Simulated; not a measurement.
System: Al₂GaN₃, space group Cm (No. 8).

Structure:
```yaml
crystal:
  lattice:
    - [5.73740, -1.56562, 0.00008]
    - [5.73740, 1.56562, 0.00008]
    - [-1.89533, 0.00000, 7.16702]
  atoms:
    - { symbol: Al, position: [0.94420, 0.94420, 0.38929] }
    - { symbol: Al, position: [0.88889, 0.88889, 0.77677] }
    - { symbol: Al, position: [0.22302, 0.22302, 0.44447] }
    - { symbol: Al, position: [0.55401, 0.55401, 0.11317] }
    - { symbol: Ga, position: [0.27717, 0.27717, 0.05762] }
    - { symbol: Ga, position: [0.60966, 0.60966, 0.72172] }
    - { symbol: N, position: [0.14754, 0.14754, 0.18504] }
    - { symbol: N, position: [0.48154, 0.48154, 0.85263] }
    - { symbol: N, position: [0.81833, 0.81833, 0.51506] }
    - { symbol: N, position: [0.76458, 0.76458, 0.90149] }
    - { symbol: N, position: [0.09522, 0.09522, 0.56428] }
    - { symbol: N, position: [0.43122, 0.43122, 0.24327] }
```

Method: energy, stress and cell of a relaxed crystal along a series of strains, atoms and what the cell freedom names relaxed within the symmetry; plane waves with PAW datasets, Γ-centred k mesh; energies extrapolated to zero smearing. Level: r2SCAN, no spin polarisation.

wave cutoff 500 eV; k mesh 8×8×4; occupations Gaussian; smearing width 0.02 eV; strain kind biaxial in the ab plane; cell freedom length and tilt of c free.

What does the calculation give for the energy change, band gap and volume change against strain? The strain takes the values −4, −2, 0, 2, 4 %.

The energy rises on both sides of the starting structure, which is therefore the lowest of these points. The energy change is 47.05 meV/atom at strain −4 % and 40.24 meV/atom at 4 %; the lowest computed point is at strain 0 % (0.00 meV/atom), and no other minimum shows. The band gap stays open and runs from 4.067 eV at strain −4 % to 3.206 eV at 4 %. The volume change rises from −5.36 % at strain −4 % to 5.16 % at 4 %.

```
strain (%)  energy change (meV/atom)  band gap (eV)  volume change (%)
        -4                     47.05          4.067              -5.36
        -2                     11.32          3.994              -2.65
         0                      0.00          3.885               0.00
         2                     10.45          3.577               2.61
         4                     40.24          3.206               5.16
```

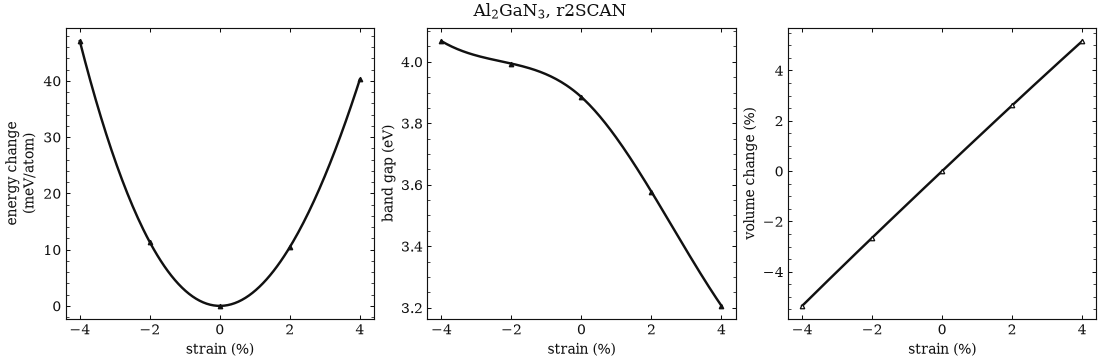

Wall times with 12 atoms in the input: r2SCAN single point, 43 s; r2SCAN cell relaxation (4 runs), 4 to 4.5 min each. They ran on 2 threads of Arm Neoverse V2. Launch command: `dft run input.yaml --threads 2 --pin off --max-ram 5120MiB --backend cpu --events-out ev --progress --plain --runs-dir out`. This isn't a like-for-like benchmark. The hosts were shared, so the times are rough. The program was a development build.
